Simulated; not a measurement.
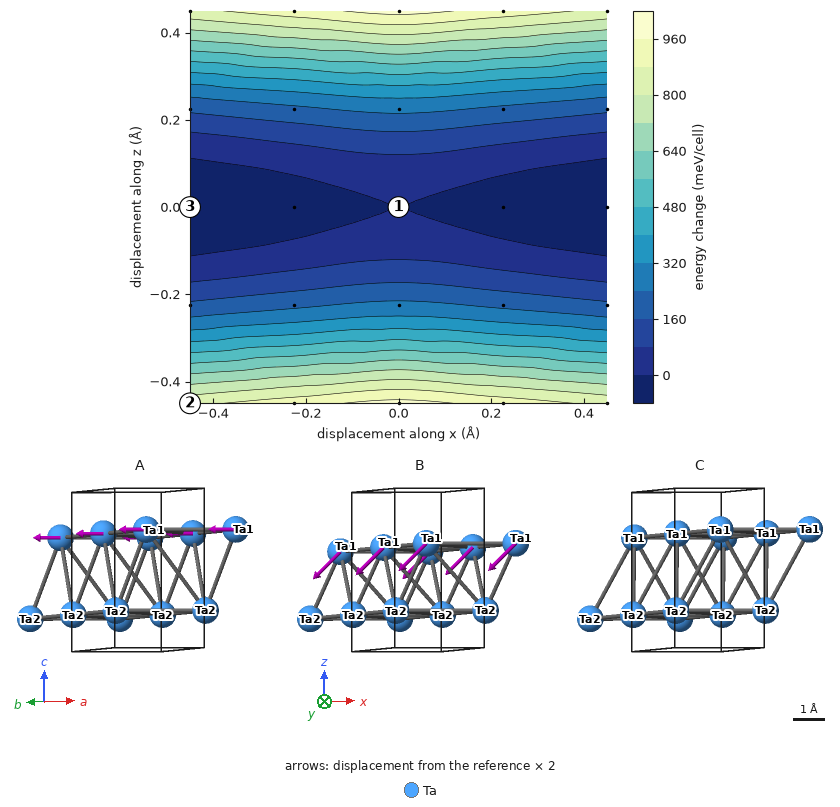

Energy scan for a crystal of Ta (P6_3/mmc), in which Ta1 (one in each cell of 2 atoms) is moved over the plane of the Cartesian directions x and z, all else fixed. The map is interpolated between the computed points (dots). The frames are shuffled; each belongs to one numbered point. Style: ball-and-stick. Shown: the cell of the calculation, repeated 2 × 3 × 1 with one cell outlined, nearly along the normal of the scanned plane. Purple arrows: displacements from the reference.

Method: DFT PBEsol, scalar-relativistic, plane waves, PAW. Set-up: plane-wave cutoff 420 eV; k-point mesh 18 × 18 × 10; occupations gaussian; smearing width 0.15 eV; no spin polarisation. Energies (free energies at the smearing named) are counted from the cell as listed in its source, which wasn't relaxed.

Question: Which frame belongs to which numbered point?

Answer: Point 1 is frame C, at (0.000, 0.000) and 0 meV/cell; 2 is frame B, at (−0.450, −0.450) and 858 meV/cell; 3 is frame A, at (−0.450, 0.000) and −60 meV/cell. In pairs of (displacement along x (Å); displacement along z (Å)): the lowest computed points lie at (−0.450, 0.000), (0.450, 0.000) (−60 meV/cell), the highest at (0.000, −0.450), (0.000, 0.450) (987 meV/cell). It lies on the edge of the grid, so the true minimum may be outside the range scanned.

Timing: 9 of the runs behind this (PBEsol single point; inputs of 2 atoms) needed 6.6 to 51 s of wall time each (median 21 s), on one thread of Intel Xeon at 2.7 GHz. Launch command: `dft run input.yaml --threads 1 --pin off --max-ram 2560MiB --backend cpu --events-out ev --progress --plain --runs-dir out`. The hosts were shared, and the program was a development build.
